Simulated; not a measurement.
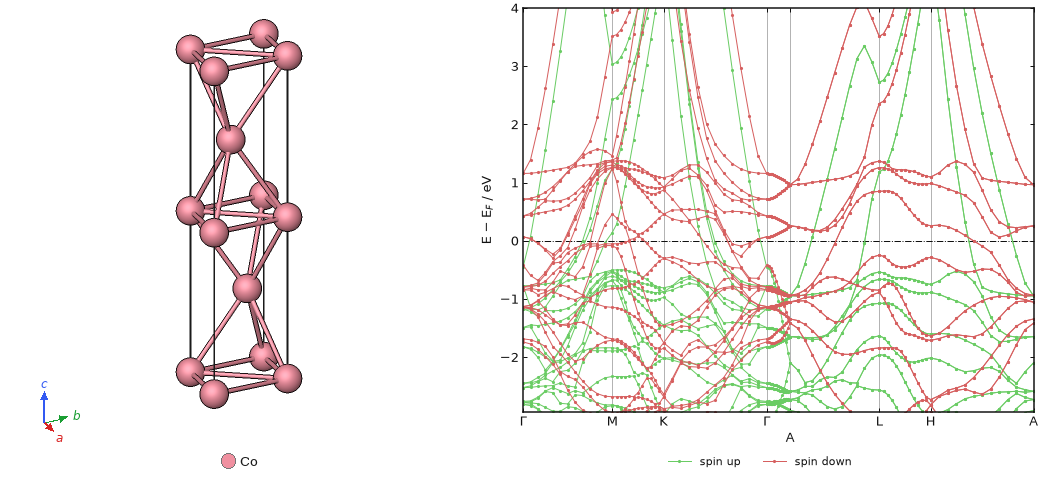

Band structure, beside the structure. Energies are counted from the Fermi level. The path runs straight from each named point to the next.

This input was run:

```yaml
crystal:
  lattice:
    - [2.4705617809, 0.0, 0.0]
    - [-1.2352808905, 2.1395692639, 0.0]
    - [0.0, 0.0, 8.0882338]
  atoms:
    - { symbol: Co, position: [0.6666666667, 0.3333333333, 0.75], spin: 2.0 }
    - { symbol: Co, position: [0.0, 0.0, 0.5], spin: 2.0 }
    - { symbol: Co, position: [0.3333333333, 0.6666666667, 0.25], spin: 2.0 }
    - { symbol: Co, position: [0.0, 0.0, 0.0], spin: 2.0 }
kpoints:
  mp_grid: { grid: [12, 12, 4] }
  band_path:
    path:
      - [0.0, 0.0, 0.0]
      - [0.5, 0.0, 0.0]
      - [0.3333333333, 0.3333333333, 0.0]
      - [0.0, 0.0, 0.0]
      - [0.0, 0.0, 0.5]
      - [0.5, 0.0, 0.5]
      - [0.3333333333, 0.3333333333, 0.5]
      - [0.0, 0.0, 0.5]
    npoints: 12
scf:
  occupations: { method: fermi_dirac, width: 0.05 }
hamiltonian:
  xc: pbesol
  pseudopotentials:
    kind: all_electron
    lapw: { basis_error: 0.002 }
    dirac_shells: { Co: ["2p"] }
magnetization:
  spin_polarized: true
output:
  forces: true
  stress: true
  eigenvalues: true
```

System: Co, space group P6_3/mmc, 4 atoms in the cell.

Method: PBEsol, all-electron LAPW, inner shells corrected to Dirac's equation, collinear spin, ferromagnetic start, no spin-orbit coupling, 12×12×4 k mesh, Fermi-Dirac smearing of 0.05 eV.

Does this material conduct, going by its bands?

A metal: bands cross the Fermi level along this path.

Which levels at L lie nearest to the Fermi level?

At L the nearest levels lie 0.25 eV below and 0.85 eV above the Fermi level.

The run ends ferromagnetic, with 6.59 μB a cell. The k mesh is thin for a metal, so its Fermi level is uncertain. The cell is at −6 GPa in this functional. Bands are joined in order of energy, so crossings between the computed points show as kinks or gaps.

Timing: the PBEsol band structure behind this (4 atoms in its input) took 28 s on 4 threads of Intel Xeon Platinum 8375C (Ice Lake), with a peak memory of 0.88 GiB. Launch command: `dft run input.yaml --threads 4 --pin off --max-ram 12288MiB --backend cpu --events-out ev --progress --plain --runs-dir out`. The host was shared, so the time is rough. The program was a development build.
